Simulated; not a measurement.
# Run report: AlAs, geometry relaxation (part 2 of 3)

The same run, continued: AlAs (4 atoms in the cell); DFT PBE, scalar-relativistic, plane waves, PAW, spin-polarised; cutoff 420 eV, 1×1×15 k-mesh, Gaussian smearing of 0.05 eV, collinear spins. The structure derives from an entry of the Crystallography Open Database. It belongs to a series of runs on one base structure; here: ladder chain of atoms.

Geometry of the input (Å; fractional positions):
```
11.3000  0.0000  0.0000
0.0000  9.3000  0.0000
0.0000  0.0000  4.4642
Al 0.3963  0.5000  0.0000
As 0.3963  0.5000  0.5000
As 0.6037  0.5000  0.0000
Al 0.6037  0.5000  0.5000
```

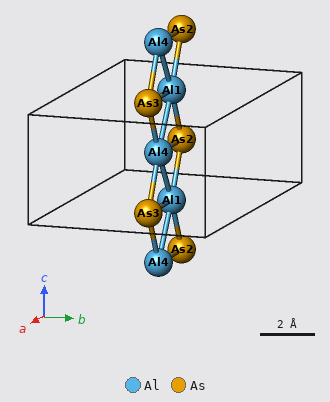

*The geometry at step 10 of the log (ball-and-stick view of the cell of the calculation, with the vacuum cut short, seen slightly off an axis; bonded neighbours outside the cell are drawn too; atoms are numbered from 1 in the order of the input).*

### Output, continued
```
SCF iter   1: F=—  HF=-10785.290285 eV  |F-HF|=—  |Δ(HF+E_count)|=         —  Δρ=5.56e-3 (↑4.90e-3 ↓5.56e-3)  dr2=1.91e-1  dr2_m=1.04e-1  M=0.000 μB ∫|m|=0.063 μB  β_m=0.30  ethr=5.25e-4  ⟨swp⟩=1.1  Hψ=2186  notcnv=0
preconditioner: auto → Resta (q_TF=auto, 1.768 Å⁻¹)  ε∞=1.9  [insulator: Δε(μ)=0.552 eV  Ē_g=7.302 eV  σ=0.050 eV  W_gap=1.00  n_scr=48 (ndim 8)  ℏωp=6.7 eV  f_vac=0.703  D(μ)=0.00/eV (n_scr^D=0)  ε∞_Penn≈1.9  vacuum switching on, ρ_ref=3.9e-3 e/Å³]
spin=Collinear: Resta preconditioning applied to the charge; magnetization (m = ρ↑ − ρ↓) channel mixes plain (no charge-response kernel on spin).
SCF iter   2: F=—  HF=-10785.283843 eV  |F-HF|=—  |Δ(HF+E_count)|=   6.44e-3  Δρ=3.76e-3 (↑3.51e-3 ↓3.76e-3)  dr2=4.72e-2  dr2_m=5.25e-2  M=0.000 μB ∫|m|=0.048 μB  β_m=0.51  ethr=5.25e-4  ⟨swp⟩=2.9  Hψ=557  notcnv=0
SCF iter   3: F=—  HF=-10785.307239 eV  |F-HF|=—  |Δ(HF+E_count)|=   2.34e-2  Δρ=9.50e-4 (↑8.92e-4 ↓9.50e-4)  dr2=9.83e-4  dr2_m=3.57e-3  M=0.000 μB ∫|m|=0.019 μB  β_m=0.61  ethr=1.31e-4  ⟨swp⟩=2.9  Hψ=630  notcnv=0
SCF iter   4: F=—  HF=-10785.310281 eV  |F-HF|=—  |Δ(HF+E_count)|=   3.04e-3  Δρ=1.06e-4 (↑7.73e-5 ↓1.06e-4)  dr2=2.98e-5  dr2_m=3.11e-5  M=0.000 μB ∫|m|=0.005 μB  β_m=0.75  ethr=2.73e-6  ⟨swp⟩=2.5  Hψ=696  notcnv=0
SCF iter   5: F=—  HF=-10785.310334 eV  |F-HF|=—  |Δ(HF+E_count)|=   5.30e-5  Δρ=1.82e-5 (↑1.82e-5 ↓1.76e-5)  dr2=3.09e-6  dr2_m=9.86e-7  M=0.000 μB ∫|m|=0.001 μB  β_m=0.66  ethr=8.29e-8  ⟨swp⟩=2.0  Hψ=656  notcnv=0
iter 6 did not close the SCF: its close was put off for a magnetic moment that had not settled (scf_convergence_deferred on its scf_iter line)
SCF iter   6: F=-10785.310332 eV  HF=-10785.310332 eV  |F-HF|=3.95e-7  |Δ(HF+E_count)|=   2.67e-6  Δρ=7.68e-6 (↑7.52e-6 ↓7.68e-6)  dr2=3.76e-7  dr2_m=2.20e-7  M=0.000 μB ∫|m|=0.001 μB  β_m=0.72  ethr=1.11e-9  ⟨swp⟩=13.2  Hψ=3508  notcnv=0
iter 7 did not close the SCF: its close was put off for a magnetic moment that had not settled (scf_convergence_deferred on its scf_iter line)
SCF iter   7: F=-10785.310332 eV  HF=-10785.310332 eV  |F-HF|=6.98e-8  |Δ(HF+E_count)|=   6.30e-7  Δρ=2.82e-6 (↑2.41e-6 ↓2.82e-6)  dr2=3.31e-8  dr2_m=2.49e-8  M=0.000 μB ∫|m|=0.000 μB  β_m=0.76  ethr=1.04e-9  ⟨swp⟩=7.2  Hψ=2400  notcnv=0
iter 8 did not close the SCF: its close was put off for a magnetic moment that had not settled (scf_convergence_deferred on its scf_iter line)
SCF iter   8: F=-10785.310332 eV  HF=-10785.310332 eV  |F-HF|=5.48e-9  |Δ(HF+E_count)|=   1.03e-7  Δρ=6.29e-7 (↑6.29e-7 ↓5.73e-7)  dr2=7.55e-10  dr2_m=1.51e-9  M=0.000 μB ∫|m|=0.000 μB  β_m=0.86  ethr=9.18e-11  ⟨swp⟩=7.0  Hψ=2241  notcnv=0
SCF iter   9: F=-10785.310332 eV  HF=-10785.310332 eV  |F-HF|=4.37e-10  |Δ(HF+E_count)|=   7.80e-9  Δρ=1.71e-7 (↑1.59e-7 ↓1.71e-7)  dr2=2.31e-11  dr2_m=1.18e-10  M=0.000 μB ∫|m|=0.000 μB  ethr=2.10e-12  ⟨swp⟩=4.9  Hψ=2012  notcnv=0
the starting moments were not kept: the SCF closed with an absolute magnetisation of 2.4e-5 μB, where they sum to 2 μB in size (4 sites). That is at most 0.1 of that sum. Measured as dr2_m measures the in/out step, that magnetisation stands 2.8e-11 eV from none, at or under the dr2_threshold of 4.0e-7 eV: it is no larger than a step whose dr2_m would equal this threshold.
SCF 2 converged in 9 iterations: F = -10785.310332 eV  dr2 = 2.31e-11
relax step   2: F+E_penalty+E_count = -10785.31033236 eV  Δ(F+E_penalty+E_count) = -7.044e-1 eV  max|allowed force component| = 6.079e-1 eV/Å  Δτ_max = 0.1695 Å  P = +0.332 GPa  Ω = 485.400 Å³  energy of the carried Pulay correction = -5.921e-4 eV  fix = [a, b, alpha, beta, gamma]  reactions: a +0.095, b +0.021 GPa  (9 SCF iters, dr2 threshold 4.00e-7 eV, accepted)
[... from here on the SCF iterations and repeated set-up lines of each step are left out, up to the last step ...]
SCF 3 converged in 9 iterations: F = -10785.696509 eV  dr2 = 8.97e-12
relax step   3: F+E_penalty+E_count = -10785.69650867 eV  Δ(F+E_penalty+E_count) = -3.862e-1 eV  max|allowed force component| = 3.827e-1 eV/Å  Δτ_max = 0.1953 Å  P = -0.309 GPa  Ω = 486.858 Å³  energy of the carried Pulay correction = -6.441e-4 eV  fix = [a, b, alpha, beta, gamma]  reactions: a +0.001, b +0.021 GPa  (9 SCF iters, dr2 threshold 4.00e-7 eV, accepted)
SCF 4 converged in 9 iterations: F = -10785.828124 eV  dr2 = 8.52e-12
relax step   4: F+E_penalty+E_count = -10785.82812421 eV  Δ(F+E_penalty+E_count) = -1.316e-1 eV  max|allowed force component| = 5.553e-1 eV/Å  Δτ_max = 0.0823 Å  P = -0.247 GPa  Ω = 473.674 Å³  energy of the carried Pulay correction = -1.670e-4 eV  fix = [a, b, alpha, beta, gamma]  reactions: a -0.175, b +0.022 GPa  (9 SCF iters, dr2 threshold 4.00e-7 eV, accepted)
SCF 5 converged in 9 iterations: F = -10785.968316 eV  dr2 = 1.11e-11
relax step   5: F+E_penalty+E_count = -10785.96831648 eV  Δ(F+E_penalty+E_count) = -1.402e-1 eV  max|allowed force component| = 5.870e-1 eV/Å  Δτ_max = 0.1952 Å  P = -0.444 GPa  Ω = 458.640 Å³  energy of the carried Pulay correction = +3.937e-4 eV  fix = [a, b, alpha, beta, gamma]  reactions: a +0.081, b +0.024 GPa  (9 SCF iters, dr2 threshold 4.00e-7 eV, accepted)
SCF 6 converged in 9 iterations: F = -10786.069607 eV  dr2 = 2.30e-11
relax step   6: F+E_penalty+E_count = -10786.06960685 eV  Δ(F+E_penalty+E_count) = -1.013e-1 eV  max|allowed force component| = 4.124e-1 eV/Å  Δτ_max = 0.0341 Å  P = +0.299 GPa  Ω = 437.029 Å³  energy of the carried Pulay correction = +1.232e-3 eV  fix = [a, b, alpha, beta, gamma]  reactions: a +0.373, b +0.024 GPa  (9 SCF iters, dr2 threshold 4.00e-7 eV, accepted)
SCF 7 converged in 9 iterations: F = -10786.030574 eV  dr2 = 8.52e-12
relax step   7: F+E_penalty+E_count = -10786.03057371 eV  Δ(F+E_penalty+E_count) = +3.903e-2 eV  max|allowed force component| = 5.691e-1 eV/Å  Δτ_max = 0.0931 Å  P = +0.084 GPa  Ω = 445.967 Å³  energy of the carried Pulay correction = +8.807e-4 eV  fix = [a, b, alpha, beta, gamma]  (9 SCF iters, dr2 threshold 4.00e-7 eV, rejected (line search))
SCF 8 converged in 10 iterations: F = -10786.079914 eV  dr2 = 4.56e-13
relax step   8: F+E_penalty+E_count = -10786.07991393 eV  Δ(F+E_penalty+E_count) = -1.031e-2 eV  max|allowed force component| = 2.093e-1 eV/Å  Δτ_max = 0.0466 Å  P = -0.026 GPa  Ω = 436.615 Å³  energy of the carried Pulay correction = +1.249e-3 eV  fix = [a, b, alpha, beta, gamma]  reactions: a -0.223, b +0.025 GPa  (10 SCF iters, accepted)
SCF 9 converged in 9 iterations: F = -10786.087757 eV  dr2 = 3.43e-12
relax step   9: F+E_penalty+E_count = -10786.08775722 eV  Δ(F+E_penalty+E_count) = -7.843e-3 eV  max|allowed force component| = 8.749e-2 eV/Å  Δτ_max = 0.0523 Å  P = -0.037 GPa  Ω = 442.160 Å³  energy of the carried Pulay correction = +1.030e-3 eV  fix = [a, b, alpha, beta, gamma]  reactions: a +0.007, b +0.024 GPa  (9 SCF iters, dr2 threshold 4.00e-7 eV, accepted)
SCF 10 converged in 7 iterations: F = -10786.089665 eV  dr2 = 4.36e-10
relax step  10: F+E_penalty+E_count = -10786.08966482 eV  Δ(F+E_penalty+E_count) = -1.908e-3 eV  max|allowed force component| = 4.771e-3 eV/Å  Δτ_max = 0.0098 Å  P = +0.015 GPa  Ω = 440.354 Å³  energy of the carried Pulay correction = +1.101e-3 eV  fix = [a, b, alpha, beta, gamma]  reactions: a +0.026, b +0.025 GPa  (7 SCF iters, dr2 threshold 4.00e-7 eV, accepted)
Initial wavefunctions: pseudopotential atomic-orbital guess (no wavefunctions were taken with the density)
iter 1 solved again at ethr=1.93e-6 eV; its pass at ethr=3.10e-3 eV (dr2=6.94e-4 eV) is discarded
SCF iter   1: F=—  HF=-10786.088982 eV  |F-HF|=—  |Δ(HF+E_count)|=         —  Δρ=8.03e-6 (↑8.03e-6 ↓7.97e-6)  dr2=1.99e-7  dr2_m=1.43e-10  M=0.000 μB ∫|m|=0.000 μB  β_m=0.30  ethr=1.93e-6  ⟨swp⟩=3.1  Hψ=2884  notcnv=0
eigensolver tolerance schedule: the retry pair's looser diagonalisation over-reported the residual by 3482.96 of it (diagonalisation noise at an unbounded share of the residual, at the tolerance the schedule requests for it); recorded, not acted on — ethr = c·dr2/N_el stays at c = 1.0e-1
preconditioner: auto → Resta (q_TF=auto, 1.797 Å⁻¹)  ε∞=1.9  [insulator: Δε(μ)=0.655 eV  Ē_g=7.534 eV  σ=0.050 eV  W_gap=1.00  n_scr=44 (ndim 8)  ℏωp=7.1 eV  f_vac=0.679  D(μ)=0.00/eV (n_scr^D=0)  ε∞_Penn≈1.9  vacuum switching on, ρ_ref=4.1e-3 e/Å³]
spin=Collinear: Resta preconditioning applied to the charge; magnetization (m = ρ↑ − ρ↓) channel mixes plain (no charge-response kernel on spin).
SCF iter   2: F=—  HF=-10786.088972 eV  |F-HF|=—  |Δ(HF+E_count)|=   9.24e-6  Δρ=5.82e-6 (↑5.82e-6 ↓5.80e-6)  dr2=1.25e-7  dr2_m=8.54e-11  M=0.000 μB ∫|m|=0.000 μB  β_m=0.48  ethr=5.53e-10  ⟨swp⟩=3.6  Hψ=800  notcnv=0
SCF iter   3: F=—  HF=-10786.088973 eV  |F-HF|=—  |Δ(HF+E_count)|=   5.21e-7  Δρ=2.09e-6 (↑2.09e-6 ↓2.06e-6)  dr2=3.60e-8  dr2_m=1.74e-11  M=0.000 μB ∫|m|=0.000 μB  β_m=0.49  ethr=3.48e-10  ⟨swp⟩=2.0  Hψ=656  notcnv=0
SCF iter   4: F=—  HF=-10786.088973 eV  |F-HF|=—  |Δ(HF+E_count)|=   4.50e-8  Δρ=7.71e-7 (↑7.71e-7 ↓7.61e-7)  dr2=2.49e-9  dr2_m=5.58e-12  M=0.000 μB ∫|m|=0.000 μB  β_m=0.57  ethr=1.00e-10  ⟨swp⟩=2.0  Hψ=452  notcnv=0
SCF iter   5: F=—  HF=-10786.088973 eV  |F-HF|=—  |Δ(HF+E_count)|=   7.27e-9  Δρ=1.12e-7 (↑1.12e-7 ↓1.09e-7)  dr2=9.58e-11  dr2_m=1.08e-12  M=0.000 μB ∫|m|=0.000 μB  β_m=0.67  ethr=6.93e-12  ⟨swp⟩=2.0  Hψ=496  notcnv=0
SCF iter   6: F=-10786.088973 eV  HF=-10786.088973 eV  |F-HF|=0.00e0  |Δ(HF+E_count)|=  3.04e-10  Δρ=2.27e-8 (↑2.27e-8 ↓2.01e-8)  dr2=4.43e-12  dr2_m=2.02e-13  M=0.000 μB ∫|m|=0.000 μB  ethr=1.00e-12  ⟨swp⟩=8.5  Hψ=1803  notcnv=0
the starting moments were not kept: the SCF closed with an absolute magnetisation of 1.1e-6 μB, where they sum to 2 μB in size (4 sites). That is at most 0.1 of that sum. Measured as dr2_m measures the in/out step, that magnetisation stands 5.7e-14 eV from none, at or under the dr2_threshold of 1.4e-11 eV: it is no larger than a step whose dr2_m would equal this threshold.
SCF 11 converged in 6 iterations: F = -10786.088973 eV  dr2 = 4.43e-12
relax step  11: F+E_penalty+E_count = -10786.08897305 eV  Δ(F+E_penalty+E_count) = +6.918e-4 eV  max|allowed force component| = 4.752e-3 eV/Å  Δτ_max = 0.0000 Å  P = +0.013 GPa  Ω = 440.354 Å³  fix = [a, b, alpha, beta, gamma]  reactions: a +0.024, b +0.023 GPa  stress off target by 8.63e-3 GPa on what of the cell is left free  SCF on the basis re-selected at this cell (its energy is not comparable with the rows above)  (6 SCF iters)
basis re-selected at this cell: Δ(F+E_penalty+E_count) = +6.918e-4 eV, ΔP = -0.002 GPa vs the last step (what re-selecting the basis moved, of the pressure what is left beyond the Pulay correction that the steps carried, after the strain that the cell walked since its last selection, with what the two solves' SCF thresholds leave and, on support functions, any second-order correction that the steps lacked; it is no measure of the basis error at this ecutwfc). This SCF's stress stands 8.63e-3 GPa from its target on what of the cell is left free (relax.cell.stress_tol is 3.00e-2 GPa) and its largest allowed force component is 4.75e-3 eV/Å (relax.f_tol is 1.00e-2 eV/Å): within both
WARN: The output density's exchange-correlation potential varies sharply where the density is thin. Do not read a vacuum level from v_tot or v_xc, or from such a field of the output density. On a cell that repeats whose density bears no net charge and no dipole along the vacuum's axis use v_es (v_loc + v_h of the components); under efield.dipole_correction with no amplitude use v_es + v_field, which holds any external_charges[].barrier, or the levels of the report's work_function block, which leave it out; under a non-zero efield.amplitude the vacuum is tilted and has no level; on a cell that repeats and bears such a dipole with no correction it is tilted too, and efield.dipole_correction with no amplitude gives each side of its ramp a level where efield: is served; in a cell that repeats whose density bears a net charge (total_charge, or a fill off its count) it is curved and has none; of a slab under crystal.periodic whose density bears no net charge use v_es, which has a level on each side, short of where the two are joined; of another it falls or rises all the way out and has none; of a slab beside external_charges read slab_vacuum_level instead, which it has where they leave it neutral. The grid or the basis barely resolves most such structure, and the values can differ between equally converged runs; as a rule a tighter scf.convergence.dr2_threshold does not remove it. Where the density itself ripples (under the LDA too) a higher basis.ecutwfc lessens it. The files hold the spikes' plane waves up to the density's cutoff. Files: v_tot_of_output_density and the like, and their columns of v_z.tsv (output.write_potential); v_xc_of_output_density and the like, and their columns of v_comp_z.tsv (output.write_potential_components). Measured: with its Gaussian average of σ = 0.25 Å subtracted twice, the exchange-correlation potential is over 0.1 eV at 2778 of the grid points where the equally averaged density (valence and model cores) is under 1e-3 e/Å³, and 0.628 eV at the most among them, at an averaged density of 4.5e-5 e/Å³. The input density's (outcome.potential() and, of a run that writes arrays, v_tot and v_xc) is over 0.1 eV, so measured, at 2786 points of its own thin density, 0.628 eV at the most. See output.write_potential in the manual, Limitations
SCF converged after 6 iterations
Magnetization: 0.0000 μB (18.0000 up, 18.0000 down)
Absolute magnetization: 0.0000 μB (∫|ρ↑−ρ↓|, with the PAW one-centre terms)
Spin contamination: 0.0000 ħ² per cell (⟨S²⟩ above its minimum at these occupations)
Per-site moments (μB) at R_I (Å): [(6.341500011438882e-8, 0.9802970442091637), (-9.752550879622349e-8, 0.9802970442091637), (-9.752550896660675e-8, 0.9802970442091643), (6.341500005357664e-8, 0.9802970442091643)]
Free energy (F): -10786.088973 eV
Harris-Foulkes:  -10786.088973 eV  (|F-HF|=0.00e0)
Internal energy: -10786.088973 eV  (E = F + TS)
E sigma→0 (E₀):  -10786.088973 eV
Fermi energy:    -2.638139 eV
--- Per-component energies (eV) ---
  E_band       = -861.841324
  E_kinetic    = 249.079006
  E_local      = -8758.377990  (includes V_loc(G=0)·N_el)
  E_nonlocal   = -1320.973794
  E_hartree    = 4361.704667
  E_xc         = -235.101698
  E_vxc        = -212.395753  (∫ρ·V_xc dr)
  E_paw        = -4604.693614  (= ΣΔE_a)
  E_vpaw       = 457.417865  (= ΣTr[D̂ρ^β])
  E_aug_tail   = 0.000011  (compensation charges beyond the density's cutoff)
  E_ewald      = -477.725561
  E_smearing   = -0.000000  (= −TS)
  E_closure    = 0.000000  (closes the sum)
  Σ components = -10786.088973   (vs F -10786.088973, Δ=0.00e0)
--- Forces (eV/Å), atoms counted from 1 ---
  atom   1  Al    -0.00202057    -0.00000000    -0.00000000
  atom   2  As    -0.00475248     0.00000000    -0.00000000
  atom   3  As     0.00475248    -0.00000000     0.00000000
  atom   4  Al     0.00202057     0.00000000     0.00000000
  max |Σ_I F_I| component: 8.67e-19 eV/Å
--- Stress (GPa, compression-positive) ---
        0.024400      -0.000000       0.000000
       -0.000000       0.023148       0.000000
        0.000000       0.000000      -0.008635
  P = ⅓ Tr σ = 0.0130 GPa (0.130 kbar)
--- Band table (eV; the first three rows and the last of 16) ---
  k-point 0 ↑: bands = ["-37.3414", "-37.3410", "-37.3409", "-37.3409", "-37.2600", "-37.2599", "-37.2536", "-37.2536", "-37.2418", "-37.2414", "-14.0733", "-12.9568", "-7.2950", "-5.6713", "-4.8977", "-4.2108", "-3.8139", "-3.3308", "-2.3120", "-0.8431", "0.5691", "0.8268", "1.1505"]
  k-point 1 ↑: bands = ["-37.3414", "-37.3409", "-37.3409", "-37.3408", "-37.2600", "-37.2599", "-37.2536", "-37.2536", "-37.2418", "-37.2414", "-14.0465", "-12.9433", "-7.2944", "-5.9253", "-4.8653", "-4.4009", "-3.7717", "-3.3078", "-2.0325", "-0.5955", "0.5685", "0.8859", "0.9675"]
  k-point 2 ↑: bands = ["-37.3414", "-37.3410", "-37.3408", "-37.3407", "-37.2600", "-37.2599", "-37.2536", "-37.2536", "-37.2417", "-37.2414", "-13.9672", "-12.9060", "-7.3051", "-6.4747", "-4.8159", "-4.7684", "-3.7488", "-3.2418", "-1.3087", "-0.0507", "0.5567", "0.5849", "1.0955"]
  k-point 7 ↓: bands = ["-37.3417", "-37.3416", "-37.3402", "-37.3402", "-37.2599", "-37.2599", "-37.2537", "-37.2537", "-37.2413", "-37.2412", "-13.0621", "-12.9042", "-8.3748", "-8.2884", "-5.0924", "-4.7921", "-3.4819", "-3.1899", "-0.6027", "-0.4280", "0.0637", "0.2970", "2.7373"]
--- Relaxed structure (10 steps of the walk, 9 accepted, 1 SCFs on fresh bases) ---
  F+E_penalty+E_count = -10786.08897305 eV   max|allowed force component| = 4.752e-3 eV/Å   (the final SCF, on the basis selected at the relaxed cell)
  cell:  # Å, volume = 440.3540 Å³
    - [11.3, 3.9122754971492425e-127, 5.139900489613294e-80]
    - [3.219837356060881e-127, 9.3, -7.907850376613279e-113]
    - [2.030593966773804e-80, -3.795966044459137e-113, 4.190255643408699]
  atoms:
    - { symbol: Al, position: [0.4357600359898157, 0.5, -5.545223833959076e-18] }
    - { symbol: As, position: [0.3364994921774779, 0.5, 0.5000000000000001] }
    - { symbol: As, position: [0.6635005078225223, 0.5, -8.402023541473435e-18] }
    - { symbol: Al, position: [0.5642399640101843, 0.5, 0.5000000000000001] }
--- Löwdin populations: 4 sites ---
  site symbol       q [e]    m [muB]
     0     Al      2.5020     0.0000
     1     As     15.3408    -0.0000
     2     As     15.3408    -0.0000
     3     Al      2.5020     0.0000
  spilling = 0.008732 (of n_electrons = 36.000000)
```

### File populations.tsv
```
# site	symbol	l	j	q_up	q_dn
# orbitals = lowdin
# n_electrons = 36.000000
# spilling = 0.008732
0	Al	0_3S	-	0.383224	0.383224
0	Al	1_3P	-	0.867791	0.867791
1	As	0_4S	-	0.806949	0.806949
1	As	1_4P	-	1.864685	1.864686
1	As	2_3D	-	4.998766	4.998766
2	As	0_4S	-	0.806949	0.806949
2	As	1_4P	-	1.864685	1.864686
2	As	2_3D	-	4.998766	4.998766
3	Al	0_3S	-	0.383224	0.383224
3	Al	1_3P	-	0.867791	0.867791
```

### Trajectory as extended XYZ (Å, eV, eV/Å), 11 frames, from step=1 to step=11
```
4
Lattice="11.3000 0.0000 0.0000 0.0000 9.3000 0.0000 0.0000 0.0000 4.4642" Properties=species:S:1:pos:R:3:forces:R:3 step=1 energy=-10784.60590 pressure_GPa=2.11
Al    4.4781    4.6500    0.0000   -0.3389   0.0000   0.0000
As    4.4781    4.6500    2.2321   -1.8364   0.0000   0.0000
As    6.8219    4.6500    0.0000    1.8364   0.0000   0.0000
Al    6.8219    4.6500    2.2321    0.3389   0.0000   0.0000
4
Lattice="11.3000 0.0000 0.0000 0.0000 9.3000 0.0000 0.0000 0.0000 4.6189" Properties=species:S:1:pos:R:3:forces:R:3 step=2 energy=-10785.31033 pressure_GPa=0.33
Al    4.5531    4.6500    0.0000    0.6067   0.0000   0.0000
As    4.3086    4.6500    2.3095   -0.6079   0.0000   0.0000
As    6.9914    4.6500    0.0000    0.6079   0.0000   0.0000
Al    6.7469    4.6500    2.3095   -0.6067   0.0000   0.0000
4
Lattice="11.3000 0.0000 0.0000 0.0000 9.3000 0.0000 0.0000 0.0000 4.6328" Properties=species:S:1:pos:R:3:forces:R:3 step=3 energy=-10785.69651 pressure_GPa=-0.31
Al    4.7484    4.6500    0.0000    0.3827   0.0000   0.0000
As    4.1133    4.6500    2.3164   -0.2279   0.0000   0.0000
As    7.1867    4.6500    0.0000    0.2279   0.0000   0.0000
Al    6.5516    4.6500    2.3164   -0.3827   0.0000   0.0000
4
Lattice="11.3000 0.0000 0.0000 0.0000 9.3000 0.0000 0.0000 0.0000 4.5073" Properties=species:S:1:pos:R:3:forces:R:3 step=4 energy=-10785.82812 pressure_GPa=-0.25
Al    4.7916    4.6500    0.0000    0.5553   0.0000   0.0000
As    4.0310    4.6500    2.2537   -0.1322   0.0000   0.0000
As    7.2690    4.6500    0.0000    0.1322   0.0000   0.0000
Al    6.5084    4.6500    2.2537   -0.5553   0.0000   0.0000
4
Lattice="11.3000 0.0000 0.0000 0.0000 9.3000 0.0000 0.0000 0.0000 4.3643" Properties=species:S:1:pos:R:3:forces:R:3 step=5 energy=-10785.96832 pressure_GPa=-0.44
Al    4.9868    4.6500    0.0000   -0.5870   0.0000   0.0000
As    3.8406    4.6500    2.1821    0.1604   0.0000   0.0000
As    7.4594    4.6500    0.0000   -0.1604   0.0000   0.0000
Al    6.3132    4.6500    2.1821    0.5870   0.0000   0.0000
4
Lattice="11.3000 0.0000 0.0000 0.0000 9.3000 0.0000 0.0000 0.0000 4.1586" Properties=species:S:1:pos:R:3:forces:R:3 step=6 energy=-10786.06961 pressure_GPa=0.30
Al    4.9604    4.6500    0.0000   -0.4124   0.0000   0.0000
As    3.8065    4.6500    2.0793   -0.1083   0.0000   0.0000
As    7.4935    4.6500    0.0000    0.1083   0.0000   0.0000
Al    6.3396    4.6500    2.0793    0.4124   0.0000   0.0000
4
Lattice="11.3000 0.0000 0.0000 0.0000 9.3000 0.0000 0.0000 0.0000 4.2437" Properties=species:S:1:pos:R:3:forces:R:3 step=7 energy=-10786.03057 pressure_GPa=0.08 accepted=F
Al    4.8672    4.6500    0.0000    0.5691   0.0000   0.0000
As    3.8759    4.6500    2.1218   -0.3116   0.0000   0.0000
As    7.4241    4.6500    0.0000    0.3116   0.0000   0.0000
Al    6.4328    4.6500    2.1218   -0.5691   0.0000   0.0000
```

The PBE cell relaxation behind this (4 atoms in its input) took 2.7 min on 2 threads of AMD EPYC (Zen 3), with a peak memory of 0.74 GiB. Launch command: `dft run input.yaml --threads 2 --pin off --max-ram 5120MiB --backend cpu --events-out ev --progress --plain --runs-dir out`. The host was shared, so the time is rough. The program was a development build.
